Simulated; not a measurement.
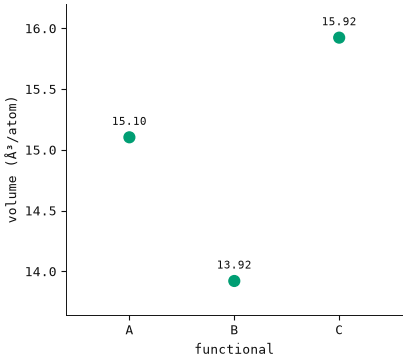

The plot gives the computed volume by functional for MnAs, space group P6_3/mmc (No. 194). The labels are replaced by letters. In alphabetical order the cases are: LDA; PBE; PBE+D3(BJ).

The given structure:
```cif
data_structure
_symmetry_space_group_name_H-M 'P 1'
_symmetry_Int_Tables_number 1
_cell_length_a 3.7100
_cell_length_b 3.7100
_cell_length_c 5.6910
_cell_angle_alpha 90.000
_cell_angle_beta 90.000
_cell_angle_gamma 120.000
_cell_volume 67.84
loop_
_atom_site_label
_atom_site_type_symbol
_atom_site_fract_x
_atom_site_fract_y
_atom_site_fract_z
_atom_site_occupancy
Mn1 Mn 0.00000 0.00000 0.00000 1
Mn2 Mn 0.00000 0.00000 0.50000 1
As1 As 0.33333 0.66667 0.25000 1
As2 As 0.66667 0.33333 0.75000 1
```

Calculation: volume and cell lengths of one structure relaxed by several density functionals; plane waves with PAW datasets, Γ-centred k mesh. All runs: collinear spin. The state reached is ferromagnetic.

occupations Gaussian; smearing width 0.1 eV.

The space group named is that of the starting cell.

> Which letter stands for which functional?

A: PBE+D3(BJ) (15.1 Å³/atom); B: LDA (13.9 Å³/atom); C: PBE (15.9 Å³/atom).

Wall time of the runs with 4 atoms in the input, where recorded: PBE cell relaxation, 5.4 min; LDA cell relaxation, 5.6 min; PBE+D3(BJ) cell relaxation, 6.4 min. They ran on one thread of Arm Neoverse N1. Each time covers all that its run computed. The hosts were shared with other jobs. The program was a development build.
